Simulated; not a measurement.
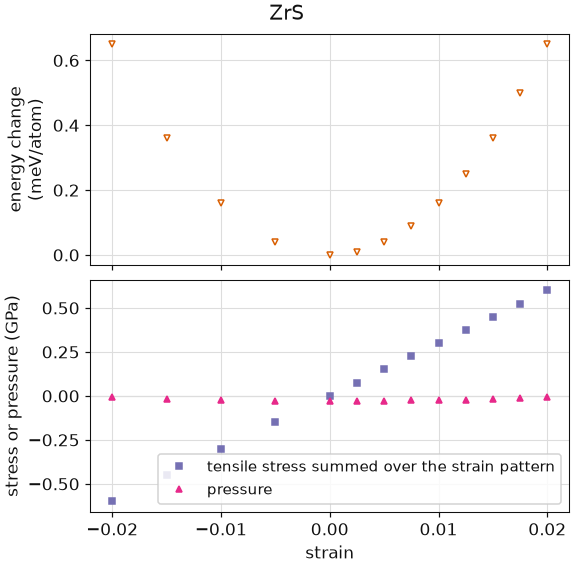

The plot gives the computed energy change, tensile stress summed over the strain pattern and pressure against strain for ZrS, space group Fm-3m (No. 225).

Starting cell:
```xyz
2
Lattice="0.0000 2.5831 2.5831 2.5831 0.0000 2.5831 2.5831 2.5831 0.0000" Properties=species:S:1:pos:R:3 pbc="T T T"
Zr    0.0000    0.0000    0.0000
S     2.5831    2.5831    2.5831
```

Method: homogeneous strain of a crystal along one Voigt pattern with engineering shear, fractional coordinates fixed, by plane-wave density functional theory with PAW datasets, free energies less that of the undisturbed cell, pressure positive in compression; scalar-relativistic. Level: PBEsol, no spin polarisation.

wave cutoff 420 eV; k mesh 20×20×20; occupations Gaussian; smearing width 0.15 eV; k shift (0, 0, 0) (mesh steps); start relaxed; strain pattern (0, 0, 0, 1, 0, 0) (xx yy zz yz xz xy with engineering shear).

The points at strain −0.015, −0.005, 0.01 and 0.02 follow from computed ones by symmetry.

At which strain is the energy change least?

The lowest computed point is at strain 0.0000 (0.00 meV/atom).

How does the tensile stress summed over the strain pattern vary with strain?

It rises from −0.599 GPa at strain −0.0200 to 0.599 GPa at 0.0200, and changes sign near 0.0000.

The computed values:

| strain | energy change (meV/atom) | tensile stress summed over the strain pattern (GPa) | pressure (GPa) |
| --- | --- | --- | --- |
| −0.0200 | 0.65 | −0.599 | −0.009 |
| −0.0150 | 0.36 | −0.451 | −0.018 |
| −0.0100 | 0.16 | −0.301 | −0.024 |
| −0.0050 | 0.04 | −0.151 | −0.027 |
| 0.0000 | 0.00 | 0.000 | −0.028 |
| 0.0025 | 0.01 | 0.075 | −0.028 |
| 0.0050 | 0.04 | 0.151 | −0.027 |
| 0.0075 | 0.09 | 0.226 | −0.026 |
| 0.0100 | 0.16 | 0.301 | −0.024 |
| 0.0125 | 0.25 | 0.376 | −0.021 |
| 0.0150 | 0.36 | 0.451 | −0.018 |
| 0.0175 | 0.50 | 0.525 | −0.014 |
| 0.0200 | 0.65 | 0.599 | −0.009 |

Time and hardware: 9 of the runs behind this (PBEsol single point; inputs of 2 atoms) took 5.3 to 19 s of wall time each (median 19 s), on one thread of Intel Xeon 6975P-C (Granite Rapids). Launch command: `dft run input.yaml --threads 1 --pin off --max-ram 2560MiB --backend cpu --events-out ev --progress --plain --runs-dir out`. The hosts were shared, so the times are rough. The program was a development build.
